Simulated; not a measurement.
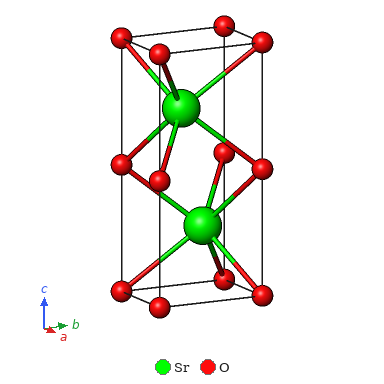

System: SrO, space group P6_3/mmc (No. 194). The picture shows the conventional cell.

Starting cell:
```
Sr O
1.0
     3.55329    0.00000    0.00000
    -1.77664    3.07724    0.00000
     0.00000    0.00000    6.21730
Sr O
2 2
Direct
  0.33333 0.66667 0.25000
  0.66667 0.33333 0.75000
  0.00000 0.00000 0.00000
  0.00000 0.00000 0.50000
```

Calculation: volume and cell lengths of one structure relaxed by several density functionals; plane waves with PAW datasets, Γ-centred k mesh. All runs: no spin polarisation.

occupations Gaussian; smearing width 0.02 eV.

The space group named is that of the starting cell.

What does the calculation give for the volume by functional? The cases: PBE; PBE+D3(BJ); LDA.

LDA gives 15.94 Å³/atom, PBE+D3(BJ) 16.81 Å³/atom and PBE 17.29 Å³/atom. The gap on the k mesh, in eV, is 2.974 for PBE, 3.130 for PBE+D3(BJ) and 2.970 for LDA.

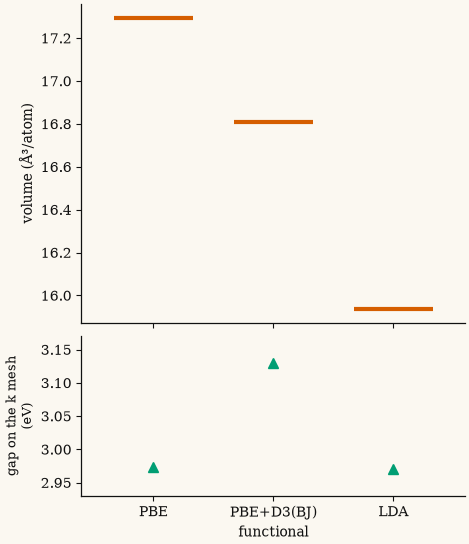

Caveats: odd k mesh can miss points on the zone edge.

Wall times with 4 atoms in the input, where recorded: LDA cell relaxation, 24 s; PBE+D3(BJ) cell relaxation, 25 s; PBE cell relaxation, 25 s. They ran on one thread of Arm Neoverse V1. Each time covers all that its run computed. The hosts were shared, and the program was a development build.
